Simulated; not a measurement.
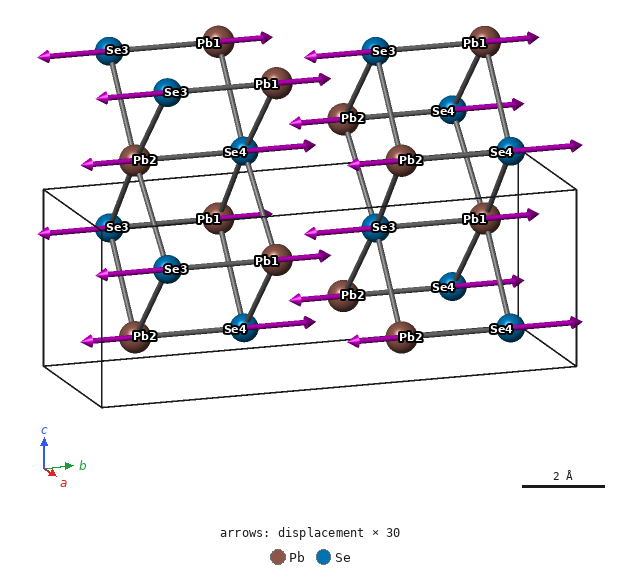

A relaxation of crystalline PbSe (set up in Cmcm). The starting structure is drawn; purple arrows show the displacements (the part carried along by the change of the cell is left out), 30 times their true length.

Style: ball-and-stick. Shown: the conventional cell (2 times the calculation's cell), repeated 1 × 1 × 2 with one cell outlined, slightly off an axis. Lengths and directions refer to the drawn axes.

Computed with DFT PBE+D3(BJ), scalar-relativistic, plane waves, PAW. (plane-wave cutoff 420 eV; k-point mesh 8 × 8 × 6; occupations gaussian; smearing width 0.02 eV; no spin polarisation; cell and atoms relaxed; force threshold 0.005 eV/Å; at most 80 steps)

What happened in the run?

After 4 accepted moves (5 points after the start) the energy has fallen by 7.4 meV per atom. Largest force component: 0.13 eV/Å at the start, 0.0035 eV/Å at the end. Pressure: −0.94 GPa at the start and 0.01 GPa at the end. At 1 point the geometry stayed and the basis and grid were re-selected for the new cell (energy shift of 0.1 meV per atom at most each time). The largest moves relative to the cell, 0.062 Å, are those of Se3 and Se4. Se3 goes along −b. By element the largest moves are Se 0.062 Å, Pb 0.047 Å. Cell: a 4.310 → 4.250 Å (−1.4 %), b 12.268 → 11.877 Å (−3.2 %), c 4.450 → 4.448 Å (−0.1 %). Volume −4.6 %. Near-neighbour distances that change, for instance: Pb1–Se4 3.099 → 3.077 Å, Pb1–Se3 2.816 → 2.835 Å. The space group stays Cmcm (No. 63).

A run of the PBE+D3(BJ) cell relaxation behind this (4 atoms in its input) needed 32 s on 2 threads of Intel Xeon 6975P-C (Granite Rapids). Launch command: `dft run input.yaml --threads 2 --pin off --max-ram 5120MiB --backend cpu --events-out ev --progress --plain --runs-dir out`. The host was shared, so the time is rough. The program was a development build.
